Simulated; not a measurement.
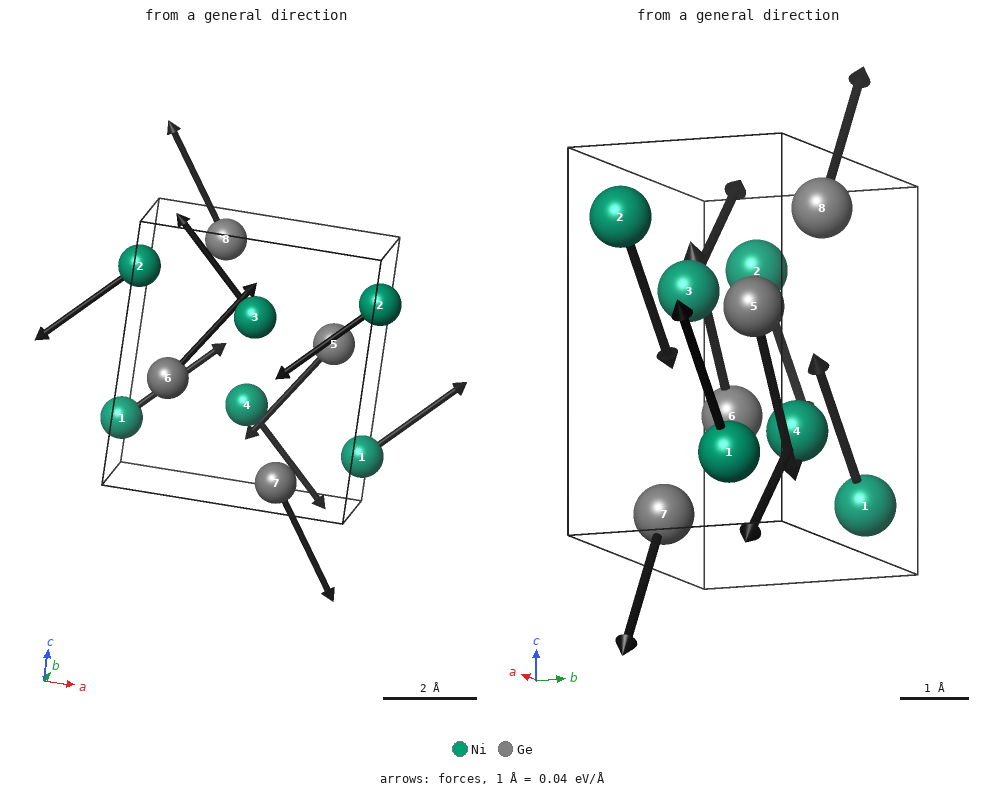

Crystal structure, spheres-only style, seen from two general directions. The lines enclose the simulation cell; boundary atoms appear with their images. The arrows are the computed forces on the atoms.

System: NiGe. All computed values are from the program, DFT PBEsol, scalar-relativistic, plane waves, PAW. Settings: a 420 eV plane-wave basis, an 8×12×8 mesh of k-points, Gaussian smearing of 0.15 eV, no spin polarisation (a spin-restricted run, not always the ground state).

**Are the atoms in equilibrium?**

No. The atoms still feel forces of up to about 0.098 eV/Å, above a usual threshold of 0.01 to 0.03 eV/Å.

**How large is the mean force on each element?**

Mean magnitudes: about Ni 0.096 eV/Å, Ge 0.098 eV/Å.

It derives from a structure as deposited in the Crystallography Open Database. The cell was then strained or its atoms displaced on purpose. A calculation with the program used it as input.

Run time: the PBEsol single point behind this (8 atoms in its input) took 13 s of wall time on 2 threads of AMD EPYC 9R45 (Zen 5), with a peak memory of 1.2 GiB. The host was shared, and the program was a development build.
